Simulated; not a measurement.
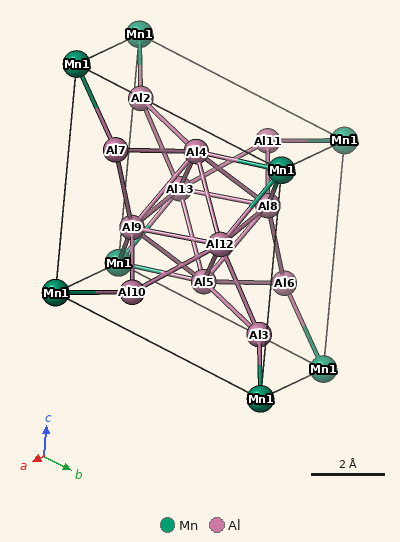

**Figure 1.** The structure (ball-and-stick view of the cell of the calculation, seen slightly off an axis; atoms are numbered from 1 in the order of the input). Near neighbours in the crystal (not all of them lie inside the picture): Mn has 12 Al at 2.67 Å; Al has 10 Al at 2.77 to 2.92 Å and 1 Mn at 2.67 Å.

Band-structure calculation of MnAl12

The run: band-structure calculation of MnAl12 (Im-3, 13 atoms in the cell). Method and program: DFT PBE, scalar-relativistic, plane waves, PAW, no spin polarisation.

The structure derives from a Materials Project entry. Figures and captions count atoms from 1; the log counts them from 0 in places.

### The program's output
```
scf.n_extra_bands = 32 over 26 filled bands (N_el = 51.0): the run solves 58 bands
Engine: dft, x86_64-unknown-linux-gnu
Pseudopotentials: kind: paw
Pseudopotential: Mn, paw, valence charge 15, recommended cutoff 420 eV (normal), Mn.paw
Pseudopotential: Al, paw, valence charge 3, recommended cutoff 420 eV (normal), Al.paw
Functional definition: PBE
  parameter kappa = 0.804
  parameter beta = 0.06672455060314922
  exchange = pbe_x(kappa = kappa, mu = beta*pi^2/3)
  correlation = pbe_c(beta = beta)
Crystal: 13 atoms, lattice volume = 208.656 Å³
Basis set: ecut = 420 eV, 4093 PW (Γ), exchange–correlation on 90×90×90 points (8 copies of the dense FFT grid, shifted against one another)
Bands: 58, of which v1, the nominal top of the filled ones, is band 26 counted from 1 (25 counted from 0)
Symmetry: 24 space group operations
Space group: Im-3 (ITA 204), of the structure as read, at distance tolerance 5.9e-5 Å
k-points: 35 of 512
Non-local potential: Mn, projectors of the file, l = 0: 3, l = 1: 2, l = 2: 3, l = 3: 1
Non-local potential: Al, projectors of the file, l = 0: 2, l = 1: 2, l = 2: 1
PAW form: soft (Blöchl's): semilocal exchange-correlation on the pseudo side does not see the compensation charge
PAW one-centre angular grid: Mn, 590 points (default); XC on 64 Gauss nodes
PAW one-centre angular grid: Al, 110 points (default); XC on 64 Gauss nodes
Initial density: superposition of atomic densities (neutral atoms: chi_scale 0, normalization atom), corrected by the library's trained network
Initial wavefunctions: pseudopotential atomic-orbital guess
Functional: x = pbe(κ = 0.804, μ = 0.2195149727645171), c = pbe(β = 0.06672455060314922)
SCF iter   1: F=—  HF=-10350.136537 eV  |F-HF|=—  |Δ(HF+E_count)|=         —  Δρ=1.39e-2  dr2=5.72e-1  ethr=1.77e-3  ⟨swp⟩=6.2  Hψ=10565  notcnv=0  defer=395
preconditioner: auto → Kerker (q_TF=auto, 2.157 Å⁻¹)  [metal: Δε(μ)=0.031 eV  Ē_g=9.212 eV  σ=0.100 eV  W_gap=0.17  n_scr=42 (ndim 8)  ℏωp=16.9 eV  f_vac=0.000  D(μ)=3.31/eV (n_scr^D=18)]
SCF iter   2: F=—  HF=-10350.118943 eV  |F-HF|=—  |Δ(HF+E_count)|=   1.76e-2  Δρ=7.05e-3  dr2=1.62e-1  ethr=1.12e-3  ⟨swp⟩=1.5  Hψ=2377  notcnv=0  defer=433
SCF iter   3: F=—  HF=-10350.111733 eV  |F-HF|=—  |Δ(HF+E_count)|=   7.21e-3  Δρ=3.93e-4  dr2=8.01e-4  ethr=3.18e-4  ⟨swp⟩=1.1  Hψ=1130  notcnv=0  defer=446
SCF iter   4: F=—  HF=-10350.111586 eV  |F-HF|=—  |Δ(HF+E_count)|=   1.47e-4  Δρ=8.39e-5  dr2=1.59e-5  ethr=1.57e-6  ⟨swp⟩=2.1  Hψ=1758  notcnv=0  defer=446
SCF iter   5: F=—  HF=-10350.111503 eV  |F-HF|=—  |Δ(HF+E_count)|=   8.25e-5  Δρ=1.97e-5  dr2=9.72e-7  ethr=3.11e-8  ⟨swp⟩=2.3  Hψ=1813  notcnv=0  defer=453
SCF iter   6: F=-10350.111503 eV  HF=-10350.111503 eV  |F-HF|=3.58e-8  |Δ(HF+E_count)|=   1.45e-8  Δρ=4.27e-6  dr2=5.65e-8  ethr=1.96e-10  ⟨swp⟩=16.5  Hψ=14862  notcnv=0
SCF 1 converged in 6 iterations: F = -10350.111503 eV  dr2 = 5.65e-8
  greatest PAW one-centre occupation: 1.000 electrons in one spin orbital (limit 2), on the Mn atom at site 0 (counted from 0), in its partial waves of l = 0
```

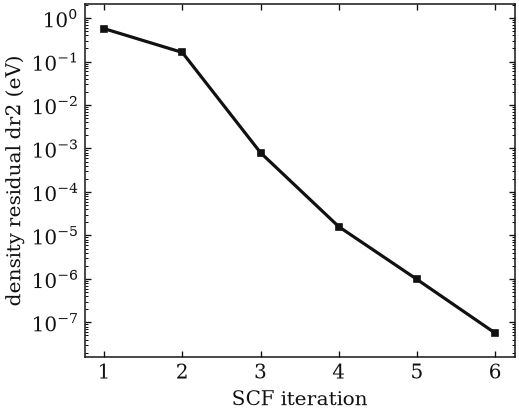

**Figure 2.** Convergence of the self-consistent field: density residual dr2 against the SCF iteration. The residual falls at every step.

```
NSCF: frozen V_eff on 62 k-points
NSCF: frozen V_eff on 98 k-points
SCF converged after 6 iterations
Free energy (F): -10350.111503 eV
Harris-Foulkes:  -10350.111503 eV  (|F-HF|=3.58e-8)
Internal energy: -10350.094372 eV  (E = F + TS)
E sigma→0 (E₀):  -10350.102938 eV
Entropy (-TS):   -0.017131 eV (-1.318 meV/atom)
Fermi energy:    8.390848 eV
--- Per-component energies (eV) ---
  E_band       = -185.593564
  E_kinetic    = 586.130188
  E_local      = -3354.045672  (includes V_loc(G=0)·N_el)
  E_nonlocal   = 363.457769
  E_hartree    = 1529.326315
  E_xc         = -592.845805
  E_vxc        = -496.181588  (∫ρ·V_xc dr)
  E_paw        = -6908.760383  (= ΣΔE_a)
  E_vpaw       = -343.591548  (= ΣTr[D̂ρ^β])
  E_aug_tail   = -0.000033  (compensation charges beyond the density's cutoff)
  E_ewald      = -1973.356753
  E_smearing   = -0.017131  (= −TS)
  E_closure    = 0.000000  (closes the sum)
  Σ components = -10350.111503   (vs F -10350.111503, Δ=0.00e0)
--- Forces (eV/Å), atoms counted from 1 ---
  atom   1  Mn     0.00000000    -0.00000000     0.00000000
  atom   2  Al    -0.00002796     0.00000000    -0.00053530
  atom   3  Al     0.00002796     0.00000000     0.00053530
  atom   4  Al    -0.00002796     0.00000000     0.00053530
  atom   5  Al     0.00002796     0.00000000    -0.00053530
  atom   6  Al     0.00000000    -0.00053530    -0.00002796
  atom   7  Al    -0.00000000     0.00053530     0.00002796
  atom   8  Al    -0.00000000     0.00053530    -0.00002796
  atom   9  Al     0.00000000    -0.00053530     0.00002796
  atom  10  Al    -0.00053530    -0.00002796     0.00000000
  atom  11  Al     0.00053530     0.00002796     0.00000000
  atom  12  Al     0.00053530    -0.00002796    -0.00000000
  atom  13  Al    -0.00053530     0.00002796    -0.00000000
  max |Σ_I F_I| component: 6.90e-18 eV/Å
--- Stress (GPa, compression-positive) ---
        0.009901       0.000000      -0.000000
        0.000000       0.009901       0.000000
        0.000000      -0.000000       0.009901
  P = ⅓ Tr σ = 0.0099 GPa (0.099 kbar)
--- Band table (eV; the first three rows and the last of 35) ---
  k-point 0: bands = ["-70.3781", "-39.1554", "-39.1554", "-39.1554", "-2.4973", "2.1594", "2.1594", "2.1594", "2.4524", "2.4524", "2.4524", "2.7670", "2.7670", "2.7670", "3.2293", "3.2293", "3.5836", "6.5386", "6.5386", "7.4197", "7.4197", "7.4197", "7.5502", "7.5502", "7.5502", "8.6305", "9.6059", "9.6059", "11.4158", "11.4158", "11.4776", "12.1117", "12.1117", "12.1117", "12.2279", "12.2279", "12.2279", "12.8085", "12.8085", "12.8085", "12.9108", "12.9108", "12.9108", "14.3607", "14.3607", "14.3607", "14.6478", "14.6517", "14.6517", "14.6517", "14.8637", "14.8637", "17.2906", "17.2906", "17.2906", "17.4897", "17.4897", "17.4897"]
  k-point 1: bands = ["-70.3781", "-39.1554", "-39.1554", "-39.1554", "-2.4147", "1.3819", "1.7619", "1.8383", "2.2772", "2.3288", "2.7133", "2.7860", "2.9893", "3.2403", "3.6652", "3.8780", "4.1494", "6.0475", "6.2704", "7.1221", "7.3259", "7.5375", "7.5526", "7.6426", "7.6901", "9.1430", "9.7860", "9.9063", "10.4770", "10.6651", "11.1625", "11.2531", "11.6561", "11.6990", "11.9028", "12.1562", "12.6276", "12.6914", "12.7300", "12.8798", "13.2657", "13.3305", "13.5966", "13.9137", "14.1373", "14.8293", "14.8530", "15.1609", "15.2406", "15.3460", "15.5204", "15.8234", "16.2057", "16.3707", "16.6513", "16.8372", "17.2904", "17.8264"]
  k-point 2: bands = ["-70.3781", "-39.1554", "-39.1554", "-39.1554", "-2.1674", "0.4059", "1.3909", "1.4714", "1.9583", "1.9793", "2.9069", "3.0389", "3.7720", "4.0602", "4.3631", "4.6578", "5.2384", "5.4161", "5.5700", "7.0916", "7.1371", "7.4792", "7.4938", "7.8025", "7.8364", "9.1308", "9.3632", "9.5567", "9.7913", "10.1379", "10.7314", "10.9827", "11.1277", "11.3101", "11.4191", "12.0017", "12.3872", "12.7901", "12.8439", "12.9389", "13.0842", "13.8799", "14.1085", "14.3084", "14.3259", "14.5711", "15.2028", "15.2510", "15.5530", "15.8736", "16.1123", "16.3394", "16.5637", "16.7941", "17.0621", "17.6384", "17.7041", "17.7746"]
  k-point 34: bands = ["-70.3781", "-39.1554", "-39.1554", "-39.1554", "-0.1318", "-0.1318", "-0.1318", "0.2799", "0.4590", "0.4590", "4.5656", "4.6327", "4.6327", "4.6327", "5.1842", "5.1842", "5.1842", "6.8195", "6.8195", "6.8846", "7.4421", "7.4421", "7.4421", "9.7484", "9.7484", "9.7484", "9.9047", "9.9047", "9.9047", "9.9838", "9.9838", "9.9838", "10.6477", "10.6477", "10.6477", "10.7271", "10.7271", "10.8491", "10.8491", "10.8491", "10.8561", "11.5904", "11.5904", "11.5904", "12.2576", "12.2576", "13.7479", "18.3747", "18.5436", "18.5436", "18.6889", "19.1187", "19.1187", "19.1187", "19.5360", "19.5360", "19.5360", "20.2353"]
--- Löwdin populations: 13 sites ---
  site symbol       q [e]
     0     Mn     14.7077
     1     Al      2.9783
     2     Al      2.9783
     3     Al      2.9783
     4     Al      2.9783
     5     Al      2.9783
     6     Al      2.9783
     7     Al      2.9783
     8     Al      2.9783
     9     Al      2.9783
    10     Al      2.9783
    11     Al      2.9783
    12     Al      2.9783
  spilling = 0.010842 (of n_electrons = 51.000000)
```

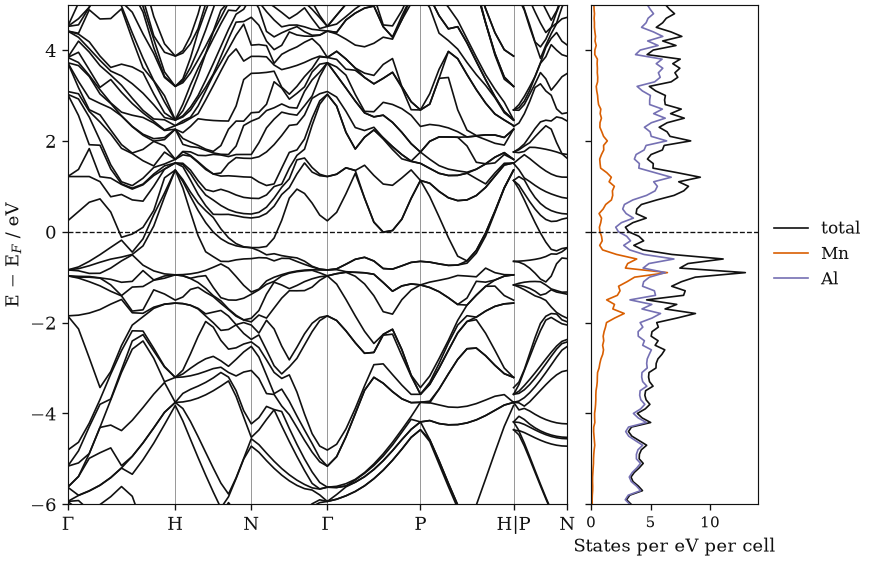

**Figure 3.** Band structure along Γ–H–N–Γ–P–H|P–N and density of states (projected on Löwdin-orthogonalised atomic shells), with energies from the Fermi level. Bands cross the Fermi level: a metal at this level of theory.

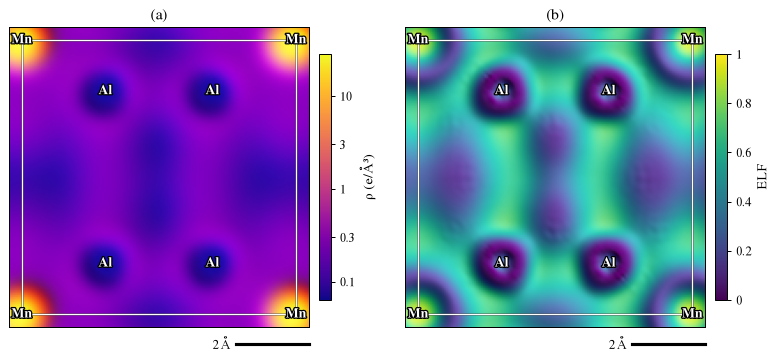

**Figure 4.** (a) valence pseudo-density; (b) ELF on the (001) plane of the conventional cell. The section cuts through Mn and Al sites. Al–Al (2.92 Å): the density is about 0.19 e/Å³ at the midpoint; the ELF peaks at about 0.65 between the atoms. Away from the nuclei the density in this plane falls to 0.08 e/Å³ at its lowest. The strong features right at Mn lie inside the PAW spheres (semicore, d or f shells) and say nothing about bonding. The plotted fields are those of the smooth pseudo-waves, so they aren't physical inside the PAW spheres.

This output came from the following input.

### Input
```yaml
crystal:
  lattice:
    - [-3.7364332603, 3.7364332603, 3.7364332603]
    - [3.7364332603, -3.7364332603, 3.7364332603]
    - [3.7364332603, 3.7364332603, -3.7364332603]
  atoms:
    - { symbol: Mn, position: [0.0, 0.0, 0.0] }
    - { symbol: Al, position: [0.3048508992, 0.1191529018, 0.8143020026] }
    - { symbol: Al, position: [0.6951491008, 0.8808470982, 0.1856979974] }
    - { symbol: Al, position: [0.6951491008, 0.5094511034, 0.8143020026] }
    - { symbol: Al, position: [0.3048508992, 0.4905488966, 0.1856979974] }
    - { symbol: Al, position: [0.1191529018, 0.8143020026, 0.3048508992] }
    - { symbol: Al, position: [0.8808470982, 0.1856979974, 0.6951491008] }
    - { symbol: Al, position: [0.5094511034, 0.8143020026, 0.6951491008] }
    - { symbol: Al, position: [0.4905488966, 0.1856979974, 0.3048508992] }
    - { symbol: Al, position: [0.8143020026, 0.3048508992, 0.1191529018] }
    - { symbol: Al, position: [0.1856979974, 0.6951491008, 0.8808470982] }
    - { symbol: Al, position: [0.8143020026, 0.6951491008, 0.5094511034] }
    - { symbol: Al, position: [0.1856979974, 0.3048508992, 0.4905488966] }
basis:
  ecutwfc: 420
kpoints:
  mp_grid: { grid: [8, 8, 8] }
  band_path:
    path:
      - [[0.0, 0.0, 0.0], [0.5, -0.5, 0.5], [0.0, 0.0, 0.5], [0.0, 0.0, 0.0], [0.25, 0.25, 0.25], [0.5, -0.5, 0.5]]
      - [[0.25, 0.25, 0.25], [0.0, 0.0, 0.5]]
    npoints: 10
hamiltonian:
  xc: pbe
scf:
  occupations: { method: gaussian, width: 0.1 }
  n_extra_bands: 32
output:
  forces: true
  stress: true
  eigenvalues: true
  populations: true
  dos: { projected: true, de: 0.02, nscf_kmesh: { grid: [12, 12, 12] } }
  bader: false
  write_density: true
  write_potential: true
  elf: true
  volumetric_format: npy
```

Launch command:
```bash
dft run input.yaml --threads 4 --pin off --max-ram 10240MiB --backend cpu --events-out ev --progress --plain --runs-dir out
```

### Results in brief

- outcome: converged
- space group (tolerance 0.01 Å): Im-3 (204)
- electrons treated: 51
- free energy: −10350.1115 eV
- Fermi energy: 8.391 eV
- gap on the k-point mesh: none (metallic)
- pressure: 0.01 GPa
- largest force (length of the vector): 0.001 eV/Å
- hardware: 4 threads of Intel Xeon @ 2.70GHz, 189 GiB of memory available, shared host
- wall time: 39 s (CPU time 2.5 min)
- peak memory: 1.1 GiB

The run has no spin polarisation, so a magnetic state may lie lower.
